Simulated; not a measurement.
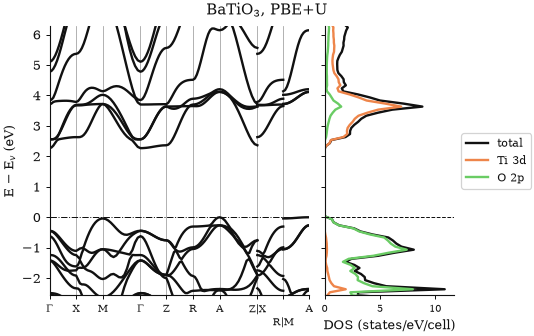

Band structure and density of states of BaTiO₃, space group P4mm, 5 atoms in the cell. Level of theory: DFT PBE+U, scalar-relativistic, plane waves, PAW, Ueff = 4 eV on Ti d, no spin polarisation, 8×8×8 k mesh. Energies are counted from the top of the valence band. The partial curves are projected on Löwdin-orthogonalised atomic shells.

The bands leave a gap. The gap along this path is 2.27 eV and indirect, from the valence-band top at A to the conduction-band bottom at Γ; the smallest direct gap is 2.71 eV, at Γ. The top valence level at A is a single band, not degenerate (spin aside). The top valence band spans 1.2 eV and the lowest conduction band 1.8 eV. The direct gaps are 4.12 eV at A, 3.12 eV at Z and 3.76 eV at M.

Time and hardware: the PBE+U single point behind this (5 atoms in its input) took 49 s of wall time on 2 threads of Intel Xeon Platinum 8375C (Ice Lake), with a peak memory of 0.73 GiB. The host was shared with other jobs. The program was a development build.
